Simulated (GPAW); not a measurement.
# BeSe (F-43m) in GPAW: single point with LDA

Aim: the single point of BeSe with LDA.

All numbers are computed with GPAW 26.7.0; they aren't measurements. Logs are shortened: lines on timing, memory, paths and dates and some standing lists are left out, and cuts for length are marked. The log counts tension as positive stress, the text compression.

## Step 1: The crystal as given

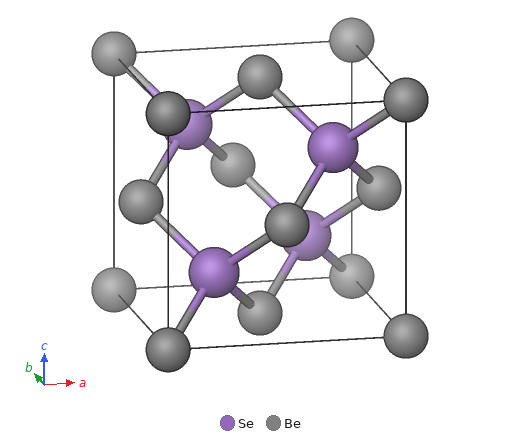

The structure, seen slightly off an axis (selenium purple, beryllium grey).

## Step 2: Single point, LDA

Input file run.py:

```python
from ase import Atoms
from ase.dft.bandgap import bandgap
from ase.io import write
from ase.units import GPa
from gpaw import GPAW, PW

atoms = Atoms(['Se', 'Be'],
              cell=[[0.0, 2.535, 2.535],
                    [2.535, 0.0, 2.535],
                    [2.535, 2.535, 0.0]],
              scaled_positions=[[0.75, 0.75, 0.75],
                                [0.0, 0.0, 0.0]],
              pbc=True)

calc = GPAW(mode=PW(600),
            xc='LDA',
            kpts={'size': (7, 7, 7), 'gamma': True},
            occupations={'name': 'fermi-dirac', 'width': 0.05},
            nbands=11,
            maxiter=120,
            txt='gpaw.txt')
atoms.calc = calc
energy = atoms.get_potential_energy()
forces = atoms.get_forces()
stress = atoms.get_stress()
calc.write('gs.gpw')
write('result.traj', atoms)
print(f'Energy: {energy:.6f} eV')
print('Forces (eV/A):')
print(forces.round(4))
print('Stress (GPa):', (stress / GPa).round(3))
print('Fermi level:', round(calc.get_fermi_level(), 4), 'eV')
print(f'Gap: {bandgap(calc)[0]:.4f} eV, direct: {bandgap(calc, direct=True)[0]:.4f} eV')
```

Potentials or basis: the program's PAW data sets (release 1.2.1) made for this functional, pw.

Run with:

```console
> OMP_NUM_THREADS=1 python run.py
```

gpaw.txt:

```text
__  _  _
 | _ |_)|_||  |
 |__||  | ||/\| - 26.7.0

Input parameters:
  mode=PW(ecut=600.0),
  kpts=MonkhorstPack(size=(7, 7, 7), gamma=True),
  maxiter=120,
  nbands=11,
  occupations=Occupations(name='fermi-dirac', width=0.05),
  xc=XC(name='LDA')

Diagonalizing LCAO Hamiltonian
Converting LCAO to pw mode

                   Se

       Be

Atoms  # Å, Bohr magnetons
|   | symbol |        x |        y |        z |    initial magnetic moments |
|---|--------|----------|----------|----------|-----------------------------|
| 0 |     Se | 3.802500 | 3.802500 | 3.802500 | ( 0.0000,  0.0000,  0.0000) |
| 1 |     Be | 0.000000 | 0.000000 | 0.000000 | ( 0.0000,  0.0000,  0.0000) |

Unit cell  # Å
| periodic |        x |        y |        z |  lengths |    angles |
|----------|----------|----------|----------|----------|-----------|
|      yes | 0.000000 | 2.535000 | 2.535000 | 3.585031 | 60.000000 |
|      yes | 2.535000 | 0.000000 | 2.535000 | 3.585031 | 60.000000 |
|      yes | 2.535000 | 2.535000 | 0.000000 | 3.585031 | 60.000000 |

Number of symmetries: 24
Symmetry operations  # r_c * U_cc + t_c -> r_c
|    | kind |            matrix            |
|----|------|------------------------------|
|  0 |  E   |  1, 0, 0,  0, 1, 0,  0, 0, 1 |
|  1 |  σ   |  1, 0, 0,  0, 0, 1,  0, 1, 0 |
|  2 |  σ   |  1, 0,-1,  0, 1,-1,  0, 0,-1 |
|  3 |  C3  |  1, 0,-1,  0, 0,-1,  0, 1,-1 |
|  4 |  C3  |  1,-1, 0,  0,-1, 1,  0,-1, 0 |
|  5 |  σ   |  1,-1, 0,  0,-1, 0,  0,-1, 1 |
|  6 |  σ   |  0, 1, 0,  1, 0, 0,  0, 0, 1 |
|  7 |  C3  |  0, 1, 0,  0, 0, 1,  1, 0, 0 |
|  8 |  C2  |  0, 1,-1,  1, 0,-1,  0, 0,-1 |
|  9 |  S4  |  0, 1,-1,  0, 0,-1,  1, 0,-1 |
| 10 |  C3  |  0, 0, 1,  1, 0, 0,  0, 1, 0 |
| 11 |  σ   |  0, 0, 1,  0, 1, 0,  1, 0, 0 |
| 12 |  S4  |  0, 0,-1,  1, 0,-1,  0, 1,-1 |
| 13 |  C3  |  0, 0,-1,  0, 1,-1,  1, 0,-1 |
| 14 |  S4  |  0,-1, 1,  1,-1, 0,  0,-1, 0 |
| 15 |  C2  |  0,-1, 1,  0,-1, 0,  1,-1, 0 |
| 16 |  C3  |  0,-1, 0,  1,-1, 0,  0,-1, 1 |
| 17 |  S4  |  0,-1, 0,  0,-1, 1,  1,-1, 0 |
| 18 |  S4  | -1, 1, 0, -1, 0, 1, -1, 0, 0 |
| 19 |  C3  | -1, 1, 0, -1, 0, 0, -1, 0, 1 |
| 20 |  C3  | -1, 0, 1, -1, 1, 0, -1, 0, 0 |
| 21 |  S4  | -1, 0, 1, -1, 0, 0, -1, 1, 0 |
| 22 |  σ   | -1, 0, 0, -1, 1, 0, -1, 0, 1 |
| 23 |  C2  | -1, 0, 0, -1, 0, 1, -1, 1, 0 |

BZ-sampling:
  Number of BZ points: 343
  Number of IBZ points: 20

  Monkhorst-Pack size: [7, 7, 7]
  Monkhorst-Pack shift: [0, 0, 0]

K-points  # in reciprocal-cell coordinates
|     |                                coordinates |     weight |
|-----|--------------------------------------------|------------|
|   0 | (  0.00000000,   0.00000000,   0.00000000) | 0.00291545 |
|   1 | (  0.14285714,   0.14285714,   0.00000000) | 0.01749271 |
|   2 | (  0.14285714,   0.14285714,   0.14285714) | 0.02332362 |
|   3 | (  0.28571429,   0.14285714,   0.14285714) | 0.03498542 |
|   4 | (  0.28571429,   0.28571429,   0.00000000) | 0.01749271 |
|   5 | (  0.28571429,   0.28571429,   0.14285714) | 0.06997085 |
|   6 | (  0.28571429,   0.28571429,   0.28571429) | 0.02332362 |
|   7 | (  0.42857143,  -0.28571429,  -0.28571429) | 0.03498542 |
|   8 | (  0.42857143,   0.28571429,  -0.42857143) | 0.13994169 |
|   9 | (  0.42857143,   0.28571429,  -0.28571429) | 0.06997085 |
| ... |                                            |            |
|  19 | (  0.42857143,   0.42857143,   0.42857143) | 0.02332362 |

Plane wave coefficients: 1096
Cutoff: 600.0 eV

Spin-components: 1 (collinear spins)
Bands:           11
Projectors:      8
Spin-degeneracy: 2
Datatype:        complex128

Parallelization:
  kpt:    1
  domain: 1
  band:   1

Density:
  Valence electrons: 8.0
  Components: 1
  Grid points: [21 21 21]
  Charge: 0.0  # |e|

Potential:
  Grid points: [21 21 21]

species:
  Se:
    name:    Selenium
    Z:       34.0
    valence: 6
    core:    28
    charge:  0.0  # [|e|]
    compensation charges:
      type: gauss
      rc: 0.27  # [Å]
      lmax: 2
    cutoffs:
      filter: 1.77  # [Å]
      core: 2.67  # [Å]
    projectors
    | kind |    occ | energy [eV] | rcut [Å] |
    |------|--------|-------------|----------|
    |   4s |  2.000 |     -17.472 |    0.847 |
    |   4p |  4.000 |      -6.656 |    1.005 |
    |    s |        |       9.739 |    0.847 |
    |    p |        |      20.555 |    1.005 |
    |    d |        |       0.000 |    0.847 |

    Using partial waves for Se as LCAO basis

  Be:
    name:    Beryllium
    Z:       4.0
    valence: 2
    core:    2
    charge:  0.0  # [|e|]
    compensation charges:
      type: gauss
      rc: 0.25  # [Å]
      lmax: 2
    cutoffs:
      filter: 1.42  # [Å]
      core: 1.84  # [Å]
    projectors
    | kind |    occ | energy [eV] | rcut [Å] |
    |------|--------|-------------|----------|
    |   2s |  2.000 |      -5.600 |    0.794 |
    |   2p |  0.000 |      -2.099 |    0.794 |
    |    s |        |      21.612 |    0.794 |

    Using partial waves for Be as LCAO basis

Reference energy: -66410.362087  # eV

eigensolver:
  PPCG
  Converge bands: occupied
  niter=2

density mixing:
  MSR1-Mixer
  Pratt-step length: 0.05
  Maximum mixing coefficient: 0.75
  Old densities: 10
  SVD Regularization: 0.005
  Good broyden scale: 1.0
  Trust region scale: 1.0
  Backstep threshold: 4.0
  History deletion threshold: 6.0
  Fourier metric: weight=20.0, sigma=0.015

occupation numbers:
  Fermi-Dirac:
    width: 0.0500  # eV

poisson solver:
  ecut: 4800.0  # eV

xc functional:
  name: None

convergence criteria:
- Maximum [total energy] change in last 3 cyles: 0.0005 eV / valence electron
- Maximum integral of absolute [dens]ity change: 0.0001 electrons / valence electron
- Maximum integral of absolute [eigenst]ate change: 4e-08 eV^2 / valence electron
maximum number of iterations: 120

SCF iterations
|iter     | |      energy | eigst |  dens |
|---------|-|-------------|-------|-------|
|iter:   1| |  -10.156454 | -0.25 |       |
|iter:   2| |  -10.137212 | -2.50 | -0.94 |
|iter:   3| |   -9.996701 | -2.33 | -0.97 |
|iter:   4| |   -9.993123 | -3.27 | -1.59 |
|iter:   5| |   -9.993064c| -4.53 | -2.25 |
|iter:   6| |   -9.993066c| -5.64 | -3.66 |
|iter:   7| |   -9.993066c| -6.78 | -4.07c|
|iter:   8| |   -9.993066c| -7.60c| -4.71c|

Converged in 8 steps
Energy contributions relative to reference atoms: (reference = -66410.362087)

Energy contributions:
  Kinetic:          17.550134
  Coulomb:         -15.640843
  Zero:             -0.041142
  External:          0.000000
  Xc:              -11.861214
  Entropy:          -0.000000
  Spinorbit:         0.000000
  ----------------------------
  Free energy:      -9.993066
  Extrapolated:     -9.993066

dipole moment: (-1.268182, -1.268182, -1.268182)  # |e|*Ang

Fermi level: 6.552
Eigenvalues  # (at kpt = [0.000, 0.000, 0.000])
| band index |      eig [eV] | occ [0-2] |
|------------|---------------|-----------|
|          0 |        -8.975 |     2.000 |
|          1 |         5.154 |     2.000 |
|          2 |         5.154 |     2.000 |
|          3 |         5.154 |     2.000 |
|          4 |         9.645 |     0.000 |
|          5 |        10.098 |     0.000 |
|          6 |        10.098 |     0.000 |
|          7 |        10.098 |     0.000 |
|          8 |        17.301 |     0.000 |
|          9 |        17.937 |     0.000 |
|         10 |        17.938 |     0.000 |

Gap: 2.522 eV
Transition (v -> c):
  (s=0, k=0, n=3, [0.00, 0.00, 0.00]) -> (s=0, k=16, n=4, [0.43, 0.43, 0.00])
Direct/indirect transitions are different
Direct gap: 4.491 eV
Transition at: (s=0, k=0, n=3, [0.00, 0.00, 0.00])

Forces  # eV/Ang
|        x |        y |        z |
|----------|----------|----------|
|  0.00000 | -0.00000 | -0.00000 |  # Se   0
| -0.00000 | -0.00000 | -0.00000 |  # Be   1

Stress tensor  # eV/Ang^3
|         x |         y |         z |
|-----------|-----------|-----------|
| -0.006673 |  0.000000 | -0.000000 |
|  0.000000 | -0.006673 |  0.000000 |
| -0.000000 |  0.000000 | -0.006673 |

# Writing to gs.gpw (mode='')
```

It took 6.5 s on 1 thread of Arm Neoverse V1, shared host; peak memory 0.13 GiB.

What came out:

| Quantity | Value |
| --- | --- |
| Free energy | -9.9931 eV |
| Pressure | 1.1 GPa |
| Band gap on the k mesh | 2.52 eV, indirect (least direct gap 4.49 eV) |

Caveat: the cutoff is short for stress and forces, so pressures can be off by a GPa or more; an odd mesh through Γ misses points on the zone boundary, where band edges often lie. A hybrid or GW would open this gap; LDA tends to underestimate it.
